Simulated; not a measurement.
**Run report: SiC, single-point calculation**

- system: SiC (slab, 8 atoms in the cell)
- method: DFT PBEsol, scalar-relativistic, plane waves, PAW, no spin polarisation

The structure derives from an entry of the Crystallography Open Database. It belongs to a series of runs on one base structure; here: the substrate alone at its places in the stack. Figures and captions count atoms from 1; the log counts them from 0 in places.

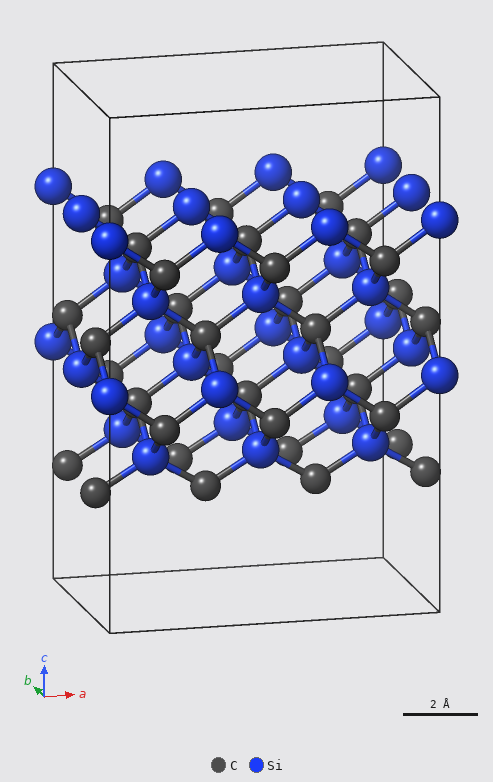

Figure 1. The structure (ball-and-stick view of the 3 × 2 repeat of the cell, with the vacuum cut short, seen slightly off an axis). An atom can appear more than once, as a periodic image.

### Input file
```yaml
crystal:
  lattice:
    - [3.0806203186, 0.0, 0.0]
    - [0.0, 3.0806203186, 0.0]
    - [0.0, 0.0, 35.4753561983]
  atoms:
    - { symbol: C, position: [-5.9266e-06, 0.5000046769, 0.2153382748] }
    - { symbol: Si, position: [0.4999940583, 0.5000048011, 0.2410461685] }
    - { symbol: C, position: [0.4999940436, 4.794e-06, 0.2728104698] }
    - { symbol: Si, position: [-5.9374e-06, 4.8711e-06, 0.3022640448] }
    - { symbol: C, position: [-5.9013e-06, 0.5000049264, 0.3338786644] }
    - { symbol: Si, position: [0.4999939593, 0.5000051158, 0.3637431573] }
    - { symbol: C, position: [0.499993865, 5.2425e-06, 0.3953497079] }
    - { symbol: Si, position: [-6.2559e-06, 5.3862e-06, 0.4249281992] }
basis:
  ecutwfc: 420
kpoints:
  mp_grid: { grid: [11, 11, 1] }
hamiltonian:
  xc: pbesol
scf:
  occupations: { method: gaussian, width: 0.1 }
output:
  forces: true
  stress: true
  eigenvalues: true
  write_density: true
  write_potential: true
  elf: true
  volumetric_format: npy
efield:
  axis: 3
  dipole_correction: true
  ramp_width: 0.04
```

Launch command:
```bash
dft run input.yaml --threads 4 --pin off --max-ram 10240MiB --backend cpu --events-out ev --progress --plain --runs-dir out
```

### Log
```
Warning: the atoms were moved onto the symmetric positions of the space group found under crystal.symmetry.tolerance 1.0e-5 (fractional; no operation is sought that the atoms, as they stand in a round, miss by more than twice it, and no atom is moved by as much as it), and the run uses the moved positions. Before a round's move an operation carried an atom to 2.94e-6 Å from where it should land, the largest such distance. Atom 7 (counting from 0) moved farthest, by 2.54e-5 Å; the longest move in fractions of the cell, of whichever atom, is 0.82 of the tolerance, in 1 round. To run the atoms as typed, lower crystal.symmetry.tolerance until the operations that they miss are no longer found, or set crystal.symmetry.detect: false (a key that needs symmetry detection or time reversal refuses this as the deck is read). The positions used, in the order of the run's atom list: position: [-3.030514478686436e-17, 0.5, 0.2153382748]; position: [0.5, 0.5, 0.2410461685]; position: [0.5, 0.0, 0.2728104698]; position: [-2.4887522056225853e-17, 0.0, 0.3022640448]; position: [-1.4212365821979905e-17, 0.5, 0.3338786644]; position: [0.5, 0.5, 0.3637431573]; position: [0.5, 0.0, 0.3953497079]; position: [1.563538117336713e-17, 0.0, 0.4249281992];
Engine: dft, x86_64-unknown-linux-gnu
Pseudopotentials: kind: paw
Pseudopotential: C, paw, valence charge 4, recommended cutoff 420 eV (normal), C.paw
Pseudopotential: Si, paw, valence charge 4, recommended cutoff 420 eV (normal), Si.paw
Functional definition: PBEsol
  exchange = pbesol_x
  correlation = pbesol_c
Crystal: 8 atoms, lattice volume = 336.669 Å³
Basis set: ecut = 420 eV, 6631 PW (Γ), exchange–correlation on 48×48×480 points (8 copies of the dense FFT grid, shifted against one another)
Bands: 24, of which v1, the nominal top of the filled ones, is band 16 counted from 1 (15 counted from 0)
Symmetry: 4 space group operations
Space group: Pmm2 (ITA 25), of the structure as read, at distance tolerance 7.0e-5 Å
k-points: 36 of 121
Non-local potential: C, projectors of the file, l = 0: 2, l = 1: 2, l = 2: 1
Non-local potential: Si, projectors of the file, l = 0: 2, l = 1: 2, l = 2: 2
PAW form: soft (Blöchl's): semilocal exchange-correlation on the pseudo side does not see the compensation charge
PAW frozen core: C, regenerated for the run's functional, and the local potential with it (the file was generated under x = pbe(κ = 0.804, μ = 0.2195149727645171), c = pbe(β = 0.06672455060314922))
PAW frozen core: Si, regenerated for the run's functional, and the local potential with it (the file was generated under x = pbe(κ = 0.804, μ = 0.2195149727645171), c = pbe(β = 0.06672455060314922))
PAW one-centre angular grid: C, 110 points (default); XC on 64 Gauss nodes
PAW one-centre angular grid: Si, 110 points (default); XC on 64 Gauss nodes
Initial density: superposition of atomic densities (neutral atoms: chi_scale 0, normalization atom), corrected by the library's trained network
Initial wavefunctions: pseudopotential atomic-orbital guess
Functional: x = pbesol(κ = 0.804, μ = 0.12345679012345678), c = pbesol(β = 0.046)
SCF iter   1: F=—  HF=-3468.635074 eV  |F-HF|=—  |Δ(HF+E_count)|=         —  Δρ=5.54e-3  dr2=1.02e0  ethr=1.77e-3  p=0.058 e·Å  D=3.11e-2 V/Å  ΔV_dip=-1.10 eV  dr2_dipole=2.78e-1  V_vac-E_F(+/−)=5.85/6.96 eV  ⟨swp⟩=10.0  Hψ=6661  notcnv=0  defer=36
efield: sawtooth ramp at fractional position 0.8001 (placed from the atoms, in the widest stretch of the axis that holds none; the zero of the levels goes with the place), width 0.0400; the density the first Hamiltonian is built on has a dipole p = 0.058 e·Å; the dipole correction subtracts the counter field D = 3.11e-2 V/Å, which shifts the + side's vacuum level by -1.10 eV against the − side's; the planar-averaged density in the ramp window peaks in size at 1.5e-6 e/Å³
preconditioner: auto → LDOS  [metal: Δε(μ)=0.011 eV  Ē_g=10.431 eV  σ=0.100 eV  W_gap=0.06  n_scr=20 (ndim 8)  ℏωp=11.4 eV  f_vac=0.681  D(μ)=3.84/eV (n_scr^D=16)  β→1.0]
SCF iter   2: F=—  HF=-3468.590072 eV  |F-HF|=—  |Δ(HF+E_count)|=   4.50e-2  Δρ=1.98e-3  dr2=6.72e-2  ethr=1.77e-3  p=0.063 e·Å  D=3.39e-2 V/Å  ΔV_dip=-1.20 eV  dr2_dipole=1.65e-2  V_vac-E_F(+/−)=5.73/6.93 eV  ⟨swp⟩=1.6  Hψ=1182  notcnv=0  defer=86
SCF iter   3: F=—  HF=-3468.590490 eV  |F-HF|=—  |Δ(HF+E_count)|=   4.18e-4  Δρ=8.19e-4  dr2=1.32e-2  ethr=2.10e-4  p=0.065 e·Å  D=3.48e-2 V/Å  ΔV_dip=-1.23 eV  dr2_dipole=3.48e-3  V_vac-E_F(+/−)=5.76/6.99 eV  ⟨swp⟩=2.2  Hψ=1201  notcnv=0  defer=103
SCF iter   4: F=—  HF=-3468.590046 eV  |F-HF|=—  |Δ(HF+E_count)|=   4.44e-4  Δρ=2.44e-4  dr2=1.88e-3  ethr=4.12e-5  p=0.067 e·Å  D=3.60e-2 V/Å  ΔV_dip=-1.28 eV  dr2_dipole=4.49e-4  V_vac-E_F(+/−)=5.75/7.03 eV  ⟨swp⟩=1.8  Hψ=1144  notcnv=0  defer=103
SCF iter   5: F=—  HF=-3468.590000 eV  |F-HF|=—  |Δ(HF+E_count)|=   4.65e-5  Δρ=1.04e-4  dr2=1.54e-4  ethr=5.89e-6  p=0.068 e·Å  D=3.68e-2 V/Å  ΔV_dip=-1.30 eV  dr2_dipole=1.92e-5  V_vac-E_F(+/−)=5.75/7.05 eV  ⟨swp⟩=1.4  Hψ=908  notcnv=0  defer=103
SCF iter   6: F=—  HF=-3468.589998 eV  |F-HF|=—  |Δ(HF+E_count)|=   1.78e-6  Δρ=5.40e-5  dr2=2.33e-5  ethr=4.80e-7  p=0.069 e·Å  D=3.73e-2 V/Å  ΔV_dip=-1.32 eV  dr2_dipole=3.05e-7  V_vac-E_F(+/−)=5.74/7.07 eV  ⟨swp⟩=2.3  Hψ=1249  notcnv=0  defer=103
SCF iter   7: F=—  HF=-3468.590032 eV  |F-HF|=—  |Δ(HF+E_count)|=   3.34e-5  Δρ=2.84e-5  dr2=5.50e-6  ethr=7.29e-8  p=0.070 e·Å  D=3.74e-2 V/Å  ΔV_dip=-1.33 eV  dr2_dipole=3.98e-9  V_vac-E_F(+/−)=5.74/7.07 eV  ⟨swp⟩=2.7  Hψ=1319  notcnv=0  defer=104
SCF iter   8: F=—  HF=-3468.590033 eV  |F-HF|=—  |Δ(HF+E_count)|=   1.91e-6  Δρ=1.26e-5  dr2=8.23e-7  ethr=1.72e-8  p=0.070 e·Å  D=3.75e-2 V/Å  ΔV_dip=-1.33 eV  dr2_dipole=2.30e-8  V_vac-E_F(+/−)=5.74/7.07 eV  ⟨swp⟩=2.7  Hψ=1292  notcnv=0  defer=104
SCF iter   9: F=—  HF=-3468.590034 eV  |F-HF|=—  |Δ(HF+E_count)|=   8.03e-7  Δρ=4.72e-6  dr2=1.80e-7  ethr=2.57e-9  p=0.070 e·Å  D=3.75e-2 V/Å  ΔV_dip=-1.33 eV  dr2_dipole=2.52e-8  V_vac-E_F(+/−)=5.74/7.07 eV  ⟨swp⟩=2.4  Hψ=1320  notcnv=0  defer=104
SCF iter  10: F=-3468.590034 eV  HF=-3468.590034 eV  |F-HF|=6.01e-8  |Δ(HF+E_count)|=   9.61e-8  Δρ=1.84e-6  dr2=1.65e-8  ethr=3.13e-10  p=0.070 e·Å  D=3.75e-2 V/Å  ΔV_dip=-1.33 eV  dr2_dipole=4.29e-10  V_vac-E_F(+/−)=5.74/7.07 eV  ⟨swp⟩=24.5  Hψ=8779  notcnv=0
SCF 1 converged in 10 iterations: F = -3468.590034 eV  dr2 = 1.65e-8
  greatest PAW one-centre occupation: 0.691 electrons in one spin orbital (limit 2), on the C atom at site 0 (counted from 0), in its partial waves of l = 0
```

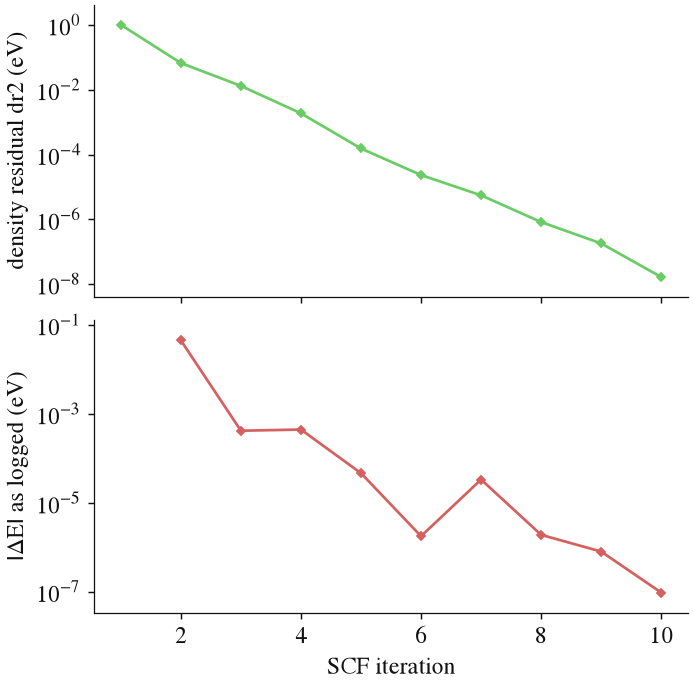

Figure 2. Convergence of the self-consistent field: density residual dr2 and size of the energy change against the SCF iteration. The residual falls at every step.

```
WARN: The output density's exchange-correlation potential varies sharply where the density is thin. Do not read a vacuum level from v_tot or v_xc, or from such a field of the output density. On a cell that repeats whose density bears no net charge and no dipole along the vacuum's axis use v_es (v_loc + v_h of the components); under efield.dipole_correction with no amplitude use v_es + v_field, which holds any external_charges[].barrier, or the levels of the report's work_function block, which leave it out; under a non-zero efield.amplitude the vacuum is tilted and has no level; on a cell that repeats and bears such a dipole with no correction it is tilted too, and efield.dipole_correction with no amplitude gives each side of its ramp a level where efield: is served; in a cell that repeats whose density bears a net charge (total_charge, or a fill off its count) it is curved and has none; of a slab under crystal.periodic whose density bears no net charge use v_es, which has a level on each side, short of where the two are joined; of another it falls or rises all the way out and has none; of a slab beside external_charges read slab_vacuum_level instead, which it has where they leave it neutral. The grid or the basis barely resolves most such structure, and the values can differ between equally converged runs; as a rule a tighter scf.convergence.dr2_threshold does not remove it. Where the density itself ripples (under the LDA too) a higher basis.ecutwfc lessens it. The files hold the spikes' plane waves up to the density's cutoff. Files: v_tot_of_output_density and the like, and their columns of v_z.tsv (output.write_potential); v_xc_of_output_density and the like, and their columns of v_comp_z.tsv (output.write_potential_components). Measured: with its Gaussian average of σ = 0.25 Å subtracted twice, the exchange-correlation potential is over 0.1 eV at 32 of the grid points where the equally averaged density (valence and model cores) is under 1e-3 e/Å³, and 0.284 eV at the most among them, at an averaged density of 1.7e-7 e/Å³. The input density's (outcome.potential() and, of a run that writes arrays, v_tot and v_xc) is over 0.1 eV, so measured, at 30 points of its own thin density, 0.127 eV at the most. See output.write_potential in the manual, Limitations
SCF converged after 10 iterations
Free energy (F): -3468.590034 eV
Harris-Foulkes:  -3468.590034 eV  (|F-HF|=6.01e-8)
Internal energy: -3468.571612 eV  (E = F + TS)
E sigma→0 (E₀):  -3468.580823 eV
Entropy (-TS):   -0.018422 eV (-2.303 meV/atom)
Fermi energy:    -2.396031 eV
Dipole field:    D = 0.037506 V/Å  (p = 0.069782 e·Å, saw-weighted, corrected)
Work function:   Φ+ = 5.7433 eV   Φ− = 7.0739 eV
Levels:          The Fermi level and band energies are counted from a zero that moves with the ramp; work functions are not
--- Per-component energies (eV) ---
  E_band       = -266.315676
  E_kinetic    = 527.147475
  E_local      = -33342.801056  (includes V_loc(G=0)·N_el)
  E_nonlocal   = 209.962072
  E_hartree    = 16401.476428
  E_xc         = -412.093157
  E_vxc        = -428.003569  (∫ρ·V_xc dr)
  E_paw        = -2376.068059  (= ΣΔE_a)
  E_vpaw       = -35.635845  (= ΣTr[D̂ρ^β])
  E_aug_tail   = 0.000053  (compensation charges beyond the density's cutoff)
  E_efield     = 0.001309  (sawtooth field / dipole correction)
  E_vefield    = 0.064925  (∫n·V_field dr)
  E_ewald      = 15523.592678
  E_core_change = 0.210645  (= ΣΔE_core)
  E_smearing   = -0.018422  (= −TS)
  E_closure    = -0.000000  (closes the sum)
  Σ components = -3468.590034   (vs F -3468.590034, Δ=0.00e0)
--- Forces (eV/Å), atoms counted from 1 ---
  atom   1  C      0.00000000     0.00000000    -0.03065850
  atom   2  Si     0.00000000     0.00000000     0.07146083
  atom   3  C      0.00000000     0.00000000    -0.19186590
  atom   4  Si     0.00000000     0.00000000     0.32595440
  atom   5  C      0.00000000     0.00000000    -0.33789591
  atom   6  Si     0.00000000     0.00000000     0.42396029
  atom   7  C      0.00000000     0.00000000    -0.91829210
  atom   8  Si     0.00000000     0.00000000     0.65724541
  max |Σ_I F_I| component: 9.15e-5 eV/Å
--- Stress (GPa, compression-positive) ---
        2.331079       0.000000       0.000000
        0.000000      -2.992796       0.000000
        0.000000       0.000000       0.243587
  P = ⅓ Tr σ = -0.1394 GPa (-1.394 kbar)
--- Band table (eV; the first three rows and the last of 36) ---
  k-point 0: bands = ["-17.9754", "-16.9283", "-15.3005", "-13.1084", "-9.9331", "-7.4089", "-5.9579", "-5.7435", "-5.2534", "-5.0300", "-4.8584", "-4.2166", "-3.6145", "-3.1804", "-3.1611", "-2.6330", "-0.8802", "-0.8685", "0.6205", "1.7852", "2.1929", "2.8142", "3.4105", "3.7461"]
  k-point 1: bands = ["-17.8694", "-16.8290", "-15.2178", "-13.0790", "-9.8630", "-7.5824", "-6.2112", "-5.8822", "-5.8242", "-5.1916", "-4.6437", "-4.2453", "-4.1829", "-3.1864", "-2.8626", "-2.6862", "-1.0724", "-0.5309", "0.8389", "2.1680", "2.5040", "3.0937", "3.2037", "3.6148"]
  k-point 2: bands = ["-17.5542", "-16.5360", "-14.9835", "-13.0319", "-9.6916", "-8.3615", "-7.1573", "-6.6539", "-5.6610", "-5.4096", "-5.0152", "-4.5025", "-4.0954", "-3.2188", "-2.9981", "-2.5486", "-1.4723", "-0.0352", "0.8907", "2.2994", "2.9280", "3.6568", "3.8085", "4.1379"]
  k-point 35: bands = ["-13.4946", "-13.2630", "-13.0991", "-11.8947", "-10.4319", "-10.1687", "-9.6829", "-9.4286", "-7.6567", "-7.3501", "-6.7777", "-6.6424", "-6.3722", "-5.9463", "-3.6464", "-3.2471", "-2.8701", "-2.0273", "-0.1891", "1.0469", "2.1482", "2.6790", "3.2647", "3.6841"]
```

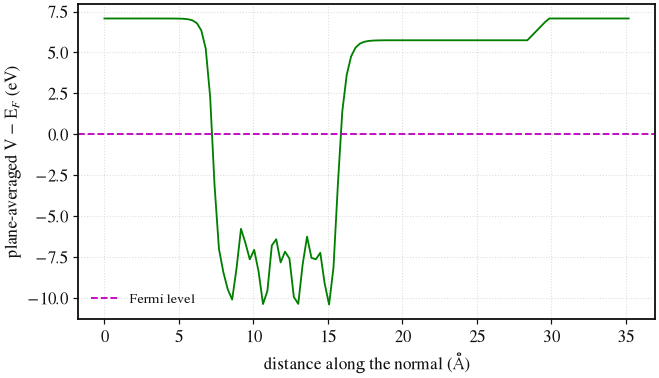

Figure 3. Plane average of the electrostatic potential energy of an electron across the cell, from the Fermi level. The vacuum level lies 5.74 eV above the Fermi level on the upper side and 7.07 eV on the lower.

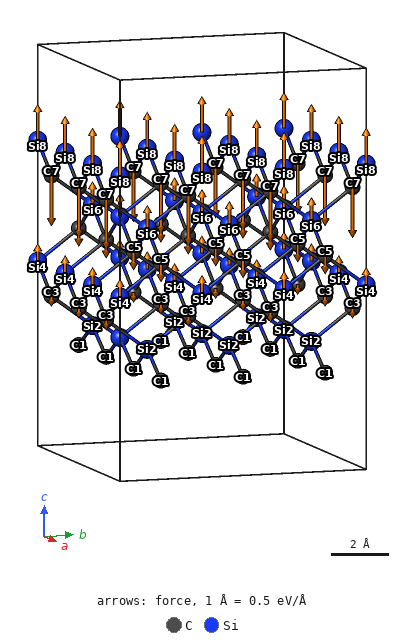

Figure 4. Forces on the atoms as orange arrows (ball-and-stick view of the 3 × 3 repeat of the cell, with the vacuum cut short, seen slightly off an axis; atoms are numbered from 1 in the order of the input); the smallest are left out. The largest act on C7 (0.92 eV/Å); Si8 (0.66 eV/Å); Si6 (0.42 eV/Å); C5 (0.34 eV/Å), among others. The geometry is not a stationary point of this energy.

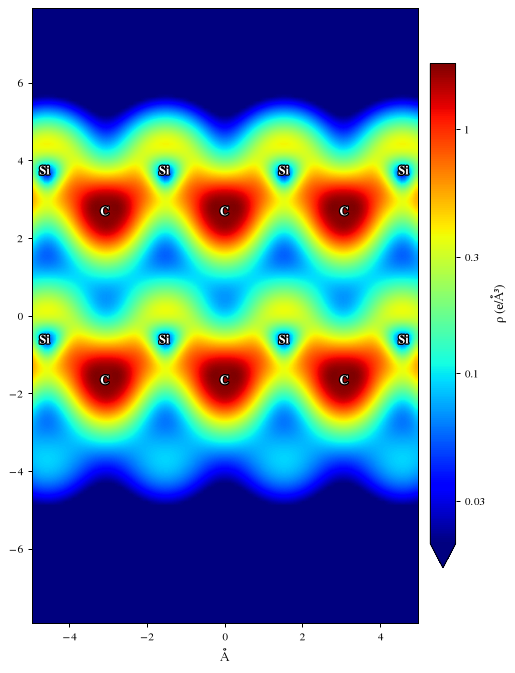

Figure 5. Valence electron density on the (010) plane of the calculation cell, a cut from vacuum to vacuum. The section cuts through C and Si sites. Si–C (1.86 Å): ρ is about 0.92 e/Å³ halfway. The density dies away to nearly zero in the vacuum. The plotted fields are those of the smooth pseudo-waves, so they aren't physical inside the PAW spheres.

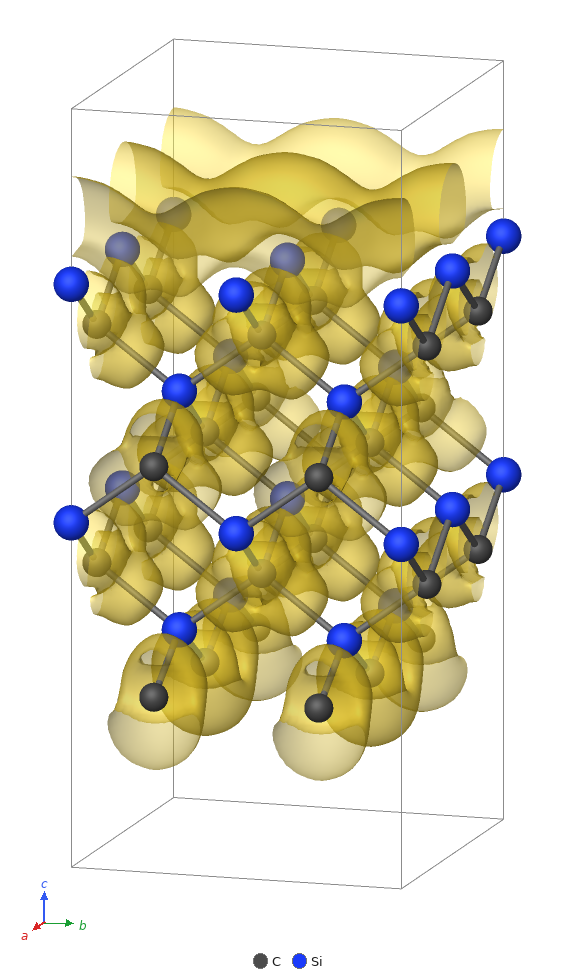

Figure 6. Isosurface of the ELF at 0.7 (yellow), seen slightly off an axis. Only the valence region is drawn (cores and ρ < 0.01 e/Å³ removed). Sticks mark near contacts. Si–C (1.86 Å): the ELF peaks at about 0.95 between the atoms (localised, shared-pair bonding).

### Summary

| quantity | value |
| --- | --- |
| outcome | converged |
| electrons treated | 32 |
| free energy | −3468.5900 eV |
| work function, top face | 5.74 eV |
| work function, bottom face | 7.07 eV |
| Fermi energy | −2.396 eV |
| gap on the k-point mesh | none (metallic) |
| work function (upper face) | 5.74 eV |
| largest force (length of the vector) | 0.918 eV/Å |
| hardware | 4 threads of Intel Xeon @ 2.50GHz (Skylake/Cascade Lake), 32 GiB of memory available, shared host |
| wall time | 17 s (CPU time 66 s) |
| peak memory | 0.78 GiB |

### Notes

The program warns: the structure was made exactly symmetric; the exchange-correlation potential is rough where the density is thin.
